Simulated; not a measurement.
**LaF3: densities and their changes**

Space group I4/mmm; the calculation finds a residual pressure of about 11 GPa at this fixed cell.

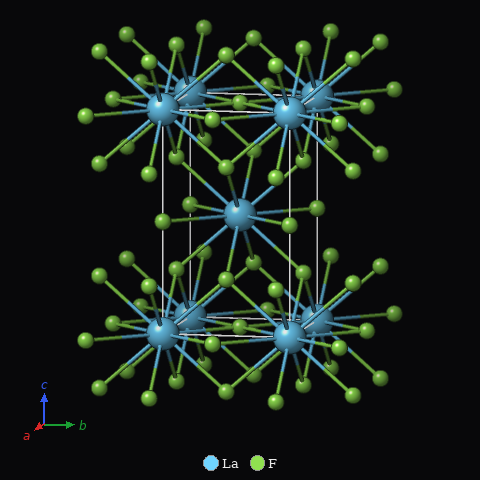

The conventional cell.

```
La F
1.0
     3.76900    0.00000    0.00000
     0.00000    3.76900    0.00000
     0.00000    0.00000    6.57600
La F
2 6
Direct
  0.00000 0.00000 0.00000
  0.50000 0.50000 0.50000
  0.50000 0.00000 0.25000
  0.00000 0.50000 0.75000
  0.00000 0.50000 0.25000
  0.50000 0.00000 0.75000
  0.00000 0.00000 0.50000
  0.50000 0.50000 0.00000
```

Level of theory: DFT PBE, scalar-relativistic, plane waves, PAW.

Core electrons are frozen (PAW), so the maps are meaningful between the atoms, not at the nuclei.

### 1. Bonding charge

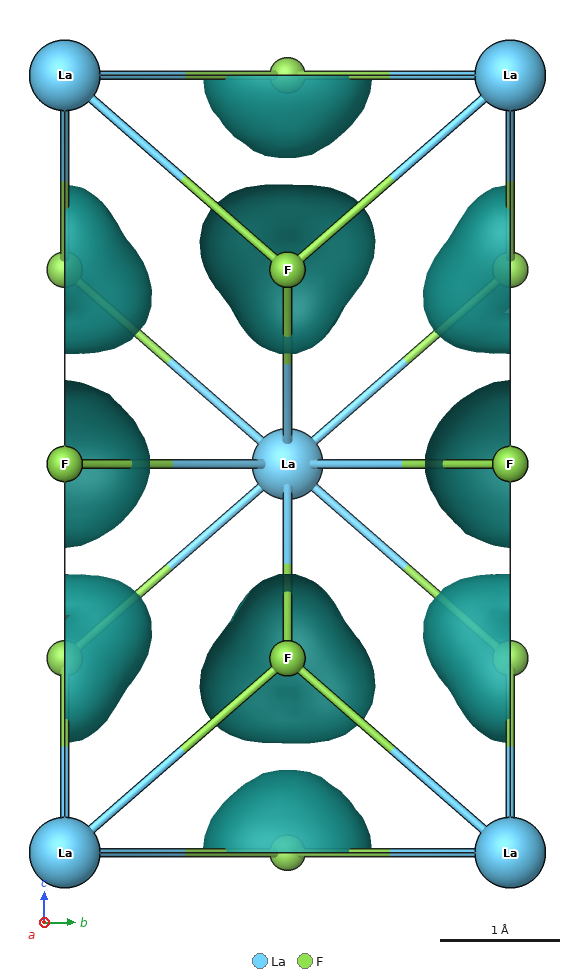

Density of the crystal less the sum of free-atom densities: teal surfaces at +0.08, none at −0.08 e/Å³, in the conventional cell seen along the a axis (the regions close to the nuclei are left out). Cores are masked to 1.0 Å (La) and 0.6 Å (F).

Q: Describe the bonding charge.

A: F–La (2.50 Å): Δρ is about zero at the midpoint (close to a masked core, so read it with care).
- Over the whole cell, outside the masked cores, the largest gain lies at the edge of the masked core of F, and the largest loss, 0.05 e/Å³, lies 1.4 Å from a lanthanum nucleus and 1.9 Å from a fluorine one.
- In all about 0.21 e an atom is rearranged against the free atoms.
- Bader charges: La +2.33 and F −0.78 e.

### 2. States by energy

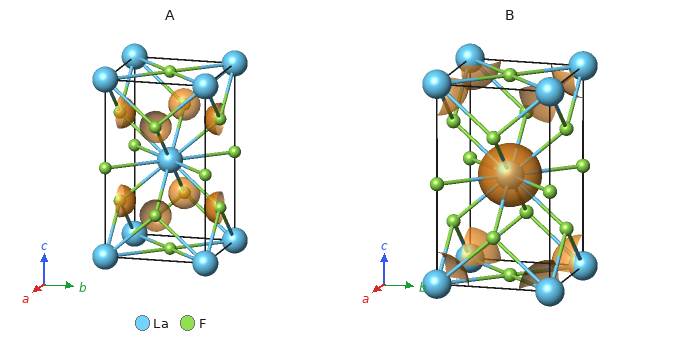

LaF3: densities of the states in two energy windows, as isosurfaces (each at a level of its own) in the conventional cell.

Q: The windows, about the valence-band maximum, are −21.7 to −20.5 eV and −13.5 to −11.9 eV. Which panel shows which?

A: Panel A: −21.7 to −20.5 eV, a separate group of bands (semicore or deep states), mainly F 2s (85 %).
Panel B: −13.5 to −11.9 eV, a separate group of bands, mainly La 5p (90 %).
The characters are Löwdin shares on a minimal set of atomic orbitals.

### 3. Doping

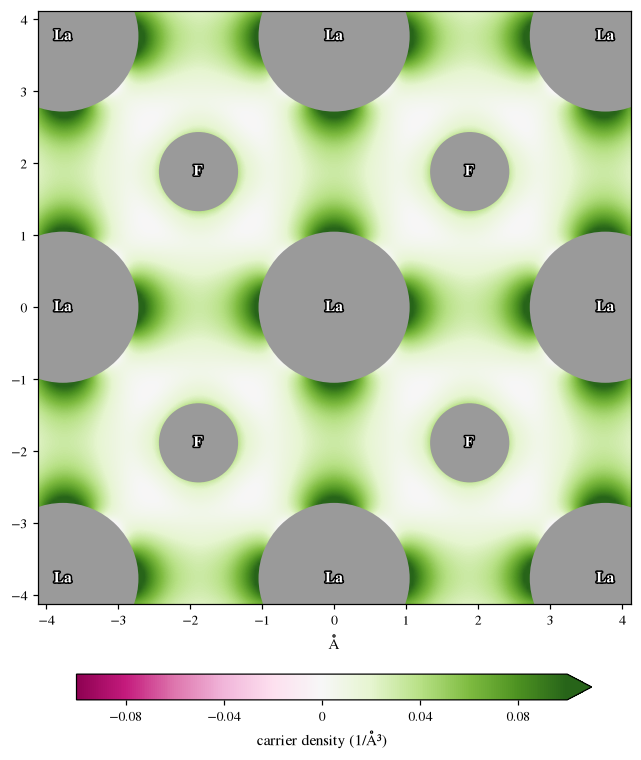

Where the extra electron sits when 0.1 electron is added to the 4-atom cell of the calculation (uniform compensating background, atoms fixed); the change of density for each carrier, counted positive where the carrier is: a map on the (001) plane of the conventional cell, with grey discs over the atomic cores. Cores are masked to 1.0 Å (La) and 0.6 Å (F).

Q: Where does the doped charge go?

A: Summed over atomic cells sized by the Bader volumes, the added electron divides as La about 60 % and F about 40 %; the most favoured element is La, which fills 35 % of the volume.
- Over the whole cell, outside the cores, it is densest at the edge of the masked core of La.
- The counter-flow of charge adds up to under 0.1 e for each carrier.
- These are shares of the net change, screening included; the states that take the carrier can be more concentrated.

### 4. Putting it together

Charge passes from La (Pauling electronegativity 1.10) to F (3.98), the direction that the scale predicts; the Bader charges fall short of whole formal charges, as they usually do.

Timing: 3 timed runs behind this (inputs of 4 atoms) needed 4.8 to 20 s of wall time each, on one thread of Arm Neoverse V2. Launch command: `dft run input.yaml --threads 1 --pin off --max-ram 2560MiB --backend cpu --events-out ev --progress --plain --runs-dir out`. The hosts were shared, and the program was a development build.
